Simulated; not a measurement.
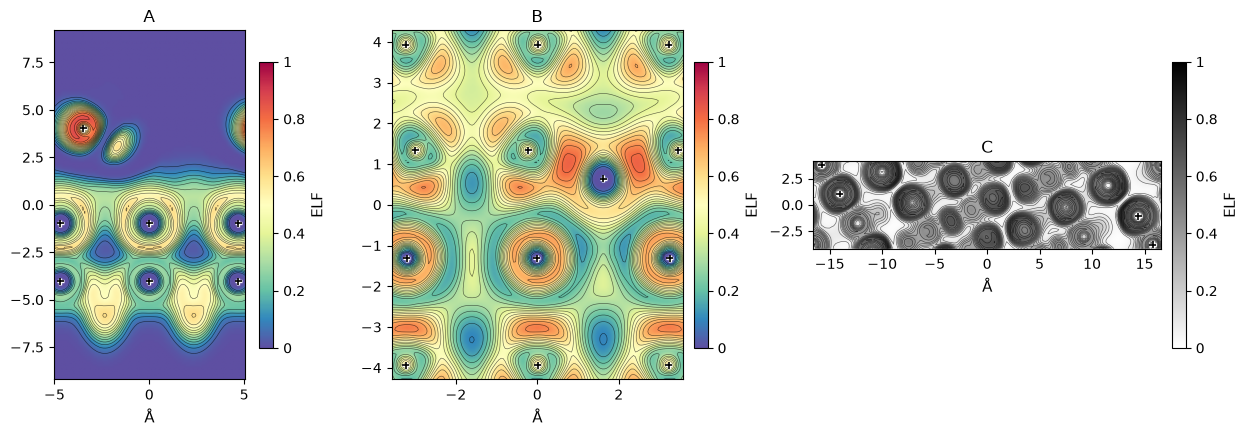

The electron localisation function of 3 systems, each on a plane through atoms (crosses mark nuclei in the plane).

The calculation used an electronic-structure code, DFT PBE, scalar-relativistic, plane waves, PAW.

System 1: In8Sb8NF3 (slab), the (11̄0) plane of the calculation cell, a cut from vacuum to vacuum. 

```yaml
crystal:
  lattice:
    - [9.38309, 0.00000, 0.00000]
    - [-4.69155, 8.12600, 0.00000]
    - [0.00000, 0.00000, 24.93959]
  atoms:
    - { symbol: Sb, position: [0.50000, 0.00000, 0.32078] }
    - { symbol: Sb, position: [0.50000, 0.50000, 0.32078] }
    - { symbol: Sb, position: [0.00000, 0.00000, 0.32078] }
    - { symbol: Sb, position: [0.00000, 0.50000, 0.32078] }
    - { symbol: In, position: [0.16667, 0.83333, 0.35917] }
    - { symbol: In, position: [0.16667, 0.33333, 0.35917] }
    - { symbol: In, position: [0.66667, 0.83333, 0.35917] }
    - { symbol: In, position: [0.66667, 0.33333, 0.35917] }
    - { symbol: Sb, position: [0.66710, 0.83419, 0.48199] }
    - { symbol: Sb, position: [0.66590, 0.33437, 0.48193] }
    - { symbol: Sb, position: [0.16653, 0.83414, 0.48191] }
    - { symbol: Sb, position: [0.16712, 0.33452, 0.48187] }
    - { symbol: In, position: [0.33366, 0.66790, 0.51162] }
    - { symbol: In, position: [0.33278, 0.16721, 0.51203] }
    - { symbol: In, position: [0.83347, 0.66739, 0.51198] }
    - { symbol: In, position: [0.83339, 0.16815, 0.51099] }
    - { symbol: F, position: [0.79515, 0.96267, 0.68279] }
    - { symbol: N, position: [0.92186, 0.93015, 0.67093] }
    - { symbol: F, position: [0.03782, 0.07736, 0.64633] }
    - { symbol: F, position: [0.99245, 0.94410, 0.72145] }
```

System 2: Si16BW8 (cell with a defect), the (010) plane of the calculation cell. Computed without spin polarisation.

System 3: Bi2Te3, the (111) plane of the conventional cell. Space group R-3m.

```xyz
15
Lattice="4.4465 0.0000 0.0000 -2.2233 3.8508 0.0000 0.0000 0.0000 32.1687" Properties=species:S:1:pos:R:3 pbc="T T T"
Bi    0.0000    2.5672    2.0546
Bi    0.0000    0.0000   12.7777
Bi    2.2233    1.2836   23.5005
Bi    0.0000    2.5672    8.6682
Bi    0.0000    0.0000   19.3910
Bi    2.2233    1.2836   30.1141
Te    0.0000    0.0000    0.0000
Te    2.2233    1.2836   10.7228
Te    0.0000    2.5672   21.4459
Te    0.0000    0.0000    6.9494
Te    2.2233    1.2836   17.6725
Te    0.0000    2.5672   28.3953
Te    2.2233    1.2836    3.7734
Te    0.0000    2.5672   14.4962
Te    0.0000    0.0000   25.2193
```

Match each panel to its system.

Answer. Panel A is system 1, In8Sb8NF3: the plane holds In, Sb and F. Panel B is system 2, Si16BW8: the plane holds Si, W and B. Si–B (1.97 Å): the ELF peaks at about 0.80 between the atoms. Panel C is system 3, Bi2Te3: the plane holds Bi and Te. Bi–Te (3.09 Å): the ELF peaks at about 0.65 in the valence shell of Te, 1.3 Å from its nucleus, and drops to about 0.35 between the two atoms.

Wall time of the runs: PBE cell relaxation (5 atoms), 90 s on 2 threads of Arm Neoverse V2; PBE relaxation (2 runs, 20 to 25 atoms), 2.7 to 8.7 min each on 4 threads of Intel Xeon Platinum 8488C (Sapphire Rapids). Launch command of the longest: `dft run input.yaml --threads 4 --pin off --max-ram 10240MiB --backend cpu --events-out ev --progress --plain --runs-dir out`. Each time covers all that its run computed. The hosts were shared with other jobs. The program was a development build.
